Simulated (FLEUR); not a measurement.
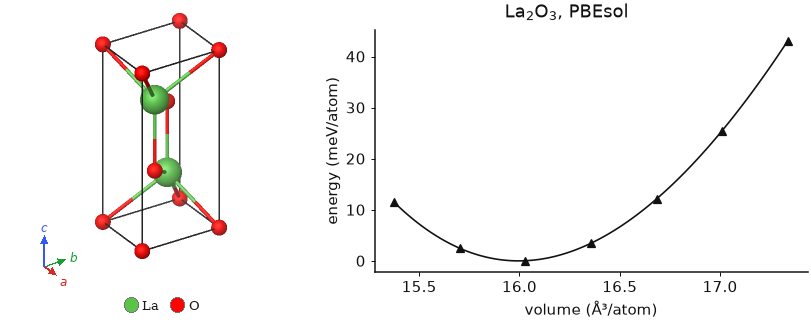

The picture above shows the energy against volume for La₂O₃, space group P-3m1 (No. 164). The conventional cell is drawn beside the plot.

Cell as given: a = 3.931 Å, b = 3.931 Å, c = 6.112 Å, α = 90.00°, β = 90.00°, γ = 120.00°; 5 atoms.

How it was computed, with FLEUR MaX-R8.1 (later development tree): all-electron LAPW DFT, no spin polarisation; energies at scaled volumes of the given cell, shape and fractions fixed, counted from the fit's minimum, third-order Birch-Murnaghan fit. Level: PBEsol.

k mesh 8×8×5; occupations Fermi–Dirac; smearing width 0.05 eV; potentials all electron; program settings basis FLAPW, kmax 4.56 1/bohr.

Question: Give the fitted equation-of-state parameters.

Answer: A third-order Birch–Murnaghan fit gives V0 = 16.00 Å³/atom, B0 = 142 GPa and B′ = 4.5.

Keep in mind: the atomic fractions, and in a volume scan the shape, are frozen while scaling, which makes layered, chain and framework solids too stiff.

The computed values:

| volume (Å³/atom) | energy (meV/atom) |
| --- | --- |
| 15.38 | 11.47 |
| 15.70 | 2.45 |
| 16.03 | 0.02 |
| 16.36 | 3.50 |
| 16.68 | 12.16 |
| 17.01 | 25.49 |
| 17.34 | 43.13 |
